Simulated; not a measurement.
```
CELL_PARAMETERS angstrom
4.19869 0.00000 0.00000
0.00000 5.33249 0.00000
0.00000 0.00000 4.66393
ATOMIC_POSITIONS crystal
La 0.50000 0.00000 0.72446
La 0.00000 0.50000 0.27554
F 0.00000 0.25147 0.82833
F 0.00000 0.74853 0.82833
F 0.50000 0.24853 0.17167
F 0.50000 0.75147 0.17167
F 0.00000 0.00000 0.38787
F 0.50000 0.50000 0.61213
```

Space group Pmmn. The cell comes from a database of computed structures, not from a measurement.

Computed with DFT PBE, scalar-relativistic, plane waves, PAW.

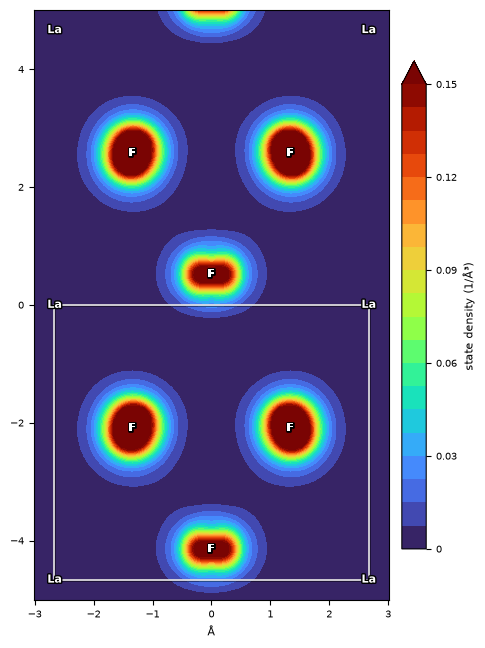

LaF$_{3}$. Density of the Kohn–Sham states from −2.3 to −1.1 eV about the valence-band maximum (the middle third of the upper valence band), scaled to one electron a cell: a map on the (100) plane of the conventional cell.

Core electrons are frozen (PAW), so the fields are smoothed inside the atomic spheres.

Question: What is the character of these states?

Answer: Löwdin projections on the PAW files' atomic orbitals give F 2p (90 %).
In space (atomic cells sized by Bader volumes) the density divides as F about 95 % and La little.
Little of the density lies between the atoms' surroundings.

Cost: of two timed runs behind this (inputs of 8 atoms), the shorter took 17 s of wall time and the longer 45 s, on 2 threads of Arm Neoverse N1. Launch command: `dft run input.yaml --threads 2 --pin off --max-ram 4096MiB --backend cpu --events-out ev --progress --plain --runs-dir out`. The hosts were shared with other jobs. The program was a development build.
